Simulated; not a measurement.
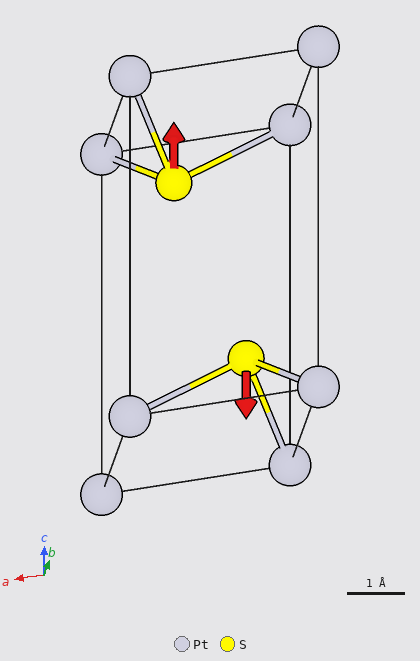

Lattice vibrations of crystalline PtS2, space group P-3m1 (No. 164), at the zone centre. The optical levels lie at 287 (×2), 306 (×2), 317, 324 cm⁻¹. One mode is drawn. The red arrows give the relative displacements of the atoms. A ball-and-stick model of the cell of the calculation, seen from a free direction.

Theory: DFT PBE, scalar-relativistic, plane waves, PAW. (plane-wave cutoff 420 eV; k-point mesh 12 × 12 × 4; occupations fixed; no spin polarisation)

Frequencies are those without the non-analytic (LO–TO) term.

**Which of these frequencies is the drawn mode's?**

The level at 324 cm⁻¹. This is the A₁g mode, the highest optical level, Raman-active by symmetry. The Pt atoms stay at rest; all motion is along c; atoms of one kind move against one another, with no net shift of their sublattice.

Limits of the set-up: without a dispersion correction the spacing of layers or molecules that only dispersion holds together is unreliable.

The PBE phonon run behind this took 6.2 min of wall time on one thread of Arm Neoverse V2, with a peak memory of 1.1 GiB. Launch command: `dft run input.yaml --threads 1 --pin off --max-ram 2560MiB --backend cpu --events-out ev --progress --plain --runs-dir out`. The host was shared with other jobs. The program was a development build.
